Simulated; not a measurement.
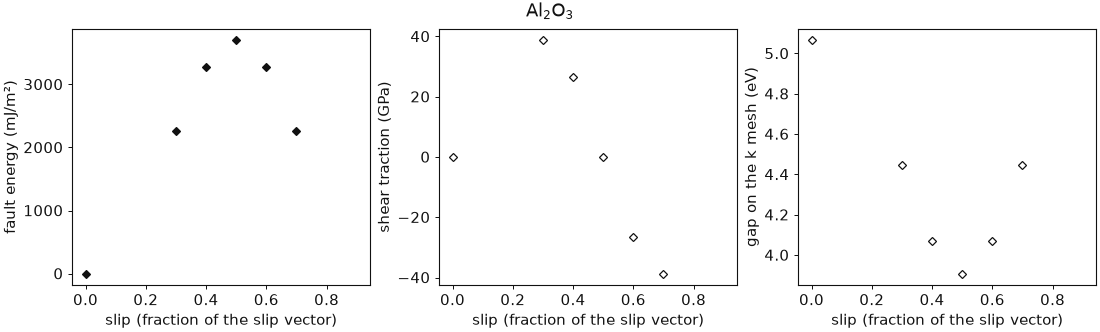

The picture above shows the fault energy, shear traction and gap on the k mesh against slip for Al₂O₃, space group R3m (No. 160).

Structure:
```
CELL_PARAMETERS angstrom
-1.50139 -2.60048 0.00000
1.50139 -2.60048 0.00000
0.00000 0.00000 17.34009
ATOMIC_POSITIONS crystal
Al 0.00000 0.00000 0.55750
Al 0.33333 0.33333 0.89083
Al 0.66667 0.66667 0.22417
Al 0.00000 0.00000 0.05723
Al 0.33333 0.33333 0.39056
Al 0.66667 0.66667 0.72390
O 0.00000 0.00000 0.72250
O 0.33333 0.33333 0.05583
O 0.66667 0.66667 0.38917
O 0.00000 0.00000 0.16842
O 0.33333 0.33333 0.50175
O 0.66667 0.66667 0.83508
O 0.00000 0.00000 0.94410
O 0.33333 0.33333 0.27743
O 0.66667 0.66667 0.61077
```

Calculation: rigid slide of a crystal across a plane by tilting cell vector c, one fault a cell, unrelaxed, by plane-wave density functional theory with PAW datasets, free energies less that of the undisturbed cell; scalar-relativistic. Level: r2SCAN, no spin polarisation.

```csv
setting,value
wave cutoff,500 eV
k mesh,9×9×2
occupations,Gaussian
smearing width,0.05 eV
k shift,"(0, 0, 0) (mesh steps)"
start,relaxed
height of the cut,0 (fraction of cell vector c)
slip vector,"(1, 0) (multiples of cell vectors a and b)"
```

The points at slip 0.6, 0.7, 0.8 and 0.9 follow from computed ones by symmetry.

The points at slip 0.1, 0.2, 0.8 and 0.9 are left out of the plot. What values does the calculation give there?

```tsv
slip (fraction of the slip vector)	fault energy (mJ/m²)	shear traction (GPa)	gap on the k mesh (eV)
0.1	295.9	19.41	5.008
0.2	1123.4	34.50	4.808
0.8	1123.4	-34.50	4.808
0.9	295.9	-19.41	5.008
```

Caveats: odd k mesh can miss points on the zone edge.

Time and hardware: 6 of the runs behind this (r2SCAN single point; inputs of 15 atoms) took 16 to 53 s of wall time each (median 39 s), on 2 threads of Intel Xeon Platinum 8259CL (Skylake/Cascade Lake). Launch command: `dft run input.yaml --threads 2 --pin off --max-ram 5120MiB --backend cpu --events-out ev --progress --plain --runs-dir out`. The hosts were shared with other jobs. The program was a development build.
